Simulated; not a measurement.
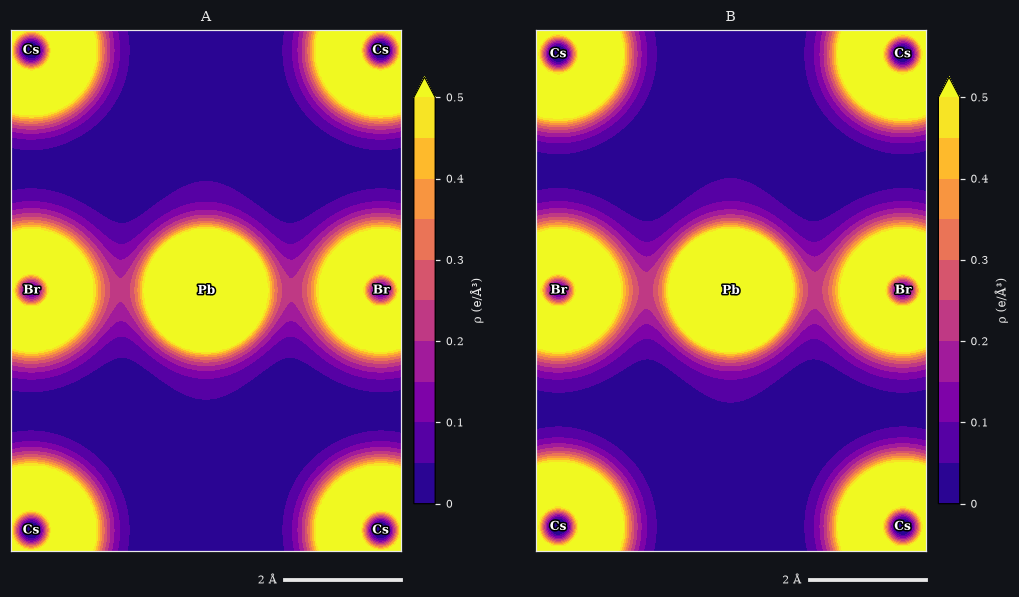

CsPbBr$_{3}$. The valence pseudo-density of two cells that differ in size, on the (11̄0) plane of each (indices in the axes of the calculation cell), at one length scale and on one colour scale: A has 41.7 Å³ an atom and B 39.8.

Space group P4/mmm.

Level of theory: DFT PBEsol, scalar-relativistic, plane waves, PAW.

The density is the valence pseudo-density of a PAW calculation; it isn't the true density close to the nuclei.

**What changes from the larger cell to the smaller?**

From the larger cell to the smaller, one Pb–Br contact goes from 3.02 to 2.98 Å, and the density at its midpoint from 0.21 to 0.23 e/Å³; Cs–Br goes from 4.15 to 4.09 Å, and the density at its midpoint from 0.03 to 0.03 e/Å³; the pressure goes from −0.5 to 0.4 GPa; the Kohn–Sham gap goes from 1.4 eV to 1.2 eV.

Run times: of two timed runs behind this (PBEsol single point; inputs of 5 atoms), the shorter took 7.8 s of wall time and the longer 8.4 s, on one thread of Intel Xeon 6975P-C (Granite Rapids). The hosts were shared, and the program was a development build.
